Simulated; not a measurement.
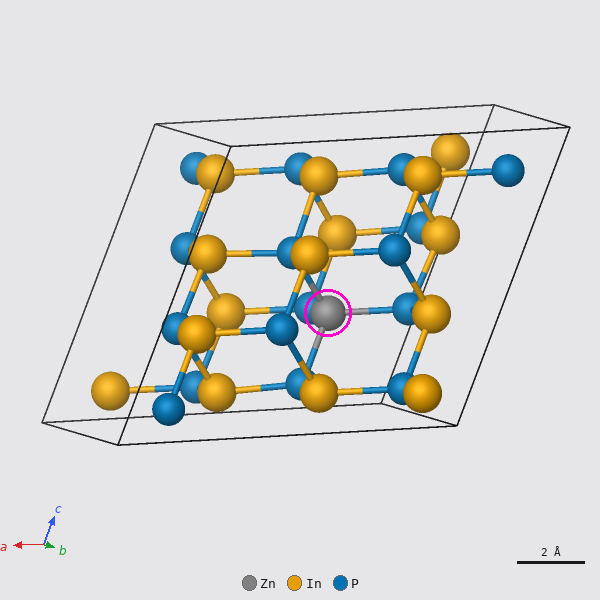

We look at a ball-and-stick model of the crystal from a general direction. The lines enclose the supercell; boundary atoms appear with their images. The host is InP, in a cell of 32 sites, and the cell is neutral. A ring marks the defect's site.

### Describe the defect.

Zinc on an indium site (a substitutional impurity). It is bonded to four P in a tetrahedral arrangement at about 2.4 Å.

The numbers come from DFT PBE, scalar-relativistic, plane waves, PAW, using a basis cut at 420 eV, 2×2×2 k-mesh, Gaussian smearing of 0.02 eV, collinear spins.

### Is there a net spin in the supercell?

Yes, a net moment of 1.0 μB per cell in this solution.

The atoms were relaxed in the host's cell with DFT PBE, scalar-relativistic, plane waves, PAW.

Run time: the PBE relaxation behind this (32 atoms in its input) took 5.6 min on 4 threads of Intel Xeon at 2.1 GHz (Emerald Rapids), with a peak memory of 3.2 GiB. The machine was shared, and the program was a development build.
